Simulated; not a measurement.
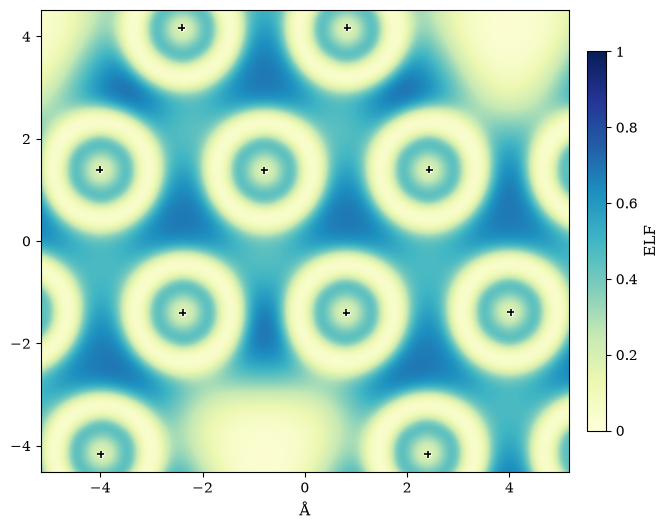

The ELF on a plane through atoms (crosses mark nuclei in the plane).

The calculation used DFT PBE, scalar-relativistic, plane waves, PAW.

Candidates:
A. Zn₈O₇ (cell with a defect), a = 5.29 Å, b = 6.56 Å, c = 6.56 Å, α = 120.00°, β = 90.00°, γ = 90.00°. 
B. Mg (cell with a defect), a = 7.57 Å, b = 7.57 Å, c = 7.57 Å, α = 78.91°, β = 78.91°, γ = 78.91°. 
C. Sr₅Ti₅Rh₈O₁₅ (interface cell), a = 3.94 Å, b = 3.94 Å, c = 28.38 Å, α = 90.00°, β = 90.00°, γ = 90.00°. Computed pressure about −2 GPa in this cell; computed without spin polarisation.

> Which candidate gave the map?

Candidate B: Mg on the (111) plane of the calculation cell, which holds Mg. Mg–Mg (3.20 Å): the ELF peaks at about 0.65 between the atoms. Mg–Mg (3.23 Å): the ELF reaches about 0.60 near the midpoint.

Time and hardware: 3 timed runs behind this (inputs of 15 to 33 atoms) needed 27 s to 34 min of wall time each, on 4 to 8 threads of AMD EPYC (Zen 3) or Intel Xeon at 2.7 GHz. The hosts were shared, so the times are rough. The program was a development build.
